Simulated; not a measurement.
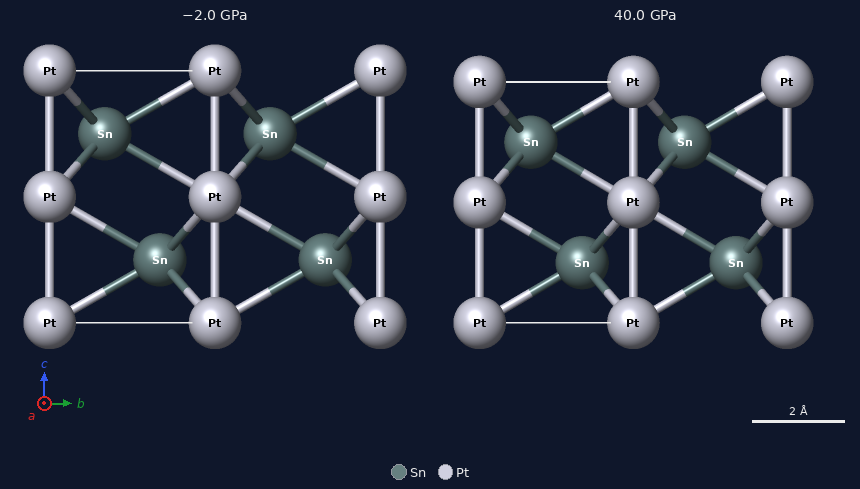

Solid SnPt (set up in P6_3/mmc), relaxed (cell and atoms) at several target pressures. The picture shows the first and the last member. Style: ball-and-stick. Shown: the cell of the calculation, repeated 1 × 2 × 1 with one cell outlined, along the a axis.

Computed with an electronic-structure code: DFT r2SCAN, scalar-relativistic, plane waves, PAW. Set-up: plane-wave cutoff 500 eV; k-point mesh 12 × 12 × 8; occupations gaussian; smearing width 0.1 eV; no spin polarisation; cell and atoms relaxed; force threshold 0.008 eV/Å.

| pressure (GPa) | volume (Å³/atom) | a (Å) | c (Å) |
| --- | --- | --- | --- |
| −2.0 | 20.585 | 4.160 | 5.494 |
| 0.0 | 20.287 | 4.137 | 5.475 |
| 2.0 | ? | ? | ? |
| 5.0 | 19.648 | 4.087 | 5.433 |
| 10.0 | 19.117 | 4.045 | 5.397 |
| 20.0 | 18.255 | 3.975 | 5.337 |
| 40.0 | 17.008 | 3.869 | 5.248 |

Question: Fill in the missing row.

Answer: Murnaghan's form V = V₀(1 + B′P/B₀)^(−1/B′), with V₀ = 20.287 Å³ from the row at zero pressure, fits the other rows with B₀ = 146 GPa and B′ = 4.71 (largest miss 0.009 Å³). At 2.0 GPa it gives 20.287 × (1 + 4.71 × 2.0/146)^(−1/4.71) = 20.019 Å³ per atom. The calculation gives 20.020 Å³/atom (a = 4.116 Å, c = 5.457 Å). The estimate is 0.001 Å³/atom too low. From the first member to the last: Pt–Sn 2.767 → 2.591 Å, Pt–Pt 2.747 → 2.624 Å.

The whole series:

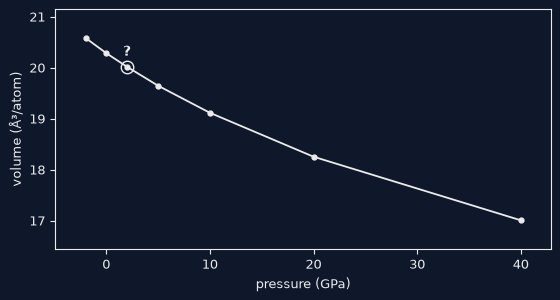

Whether another phase lies lower wasn't checked.

Timing: 7 of the runs behind this (inputs of 4 atoms) took 2.5 to 3.6 min of wall time each (median 2.7 min), on one thread of Arm Neoverse V1. Among them: r2SCAN cell relaxation, 3.6 min. Launch command: `dft run input.yaml --threads 1 --pin off --max-ram 2560MiB --backend cpu --events-out ev --progress --plain --runs-dir out`. The hosts were shared, and the program was a development build.
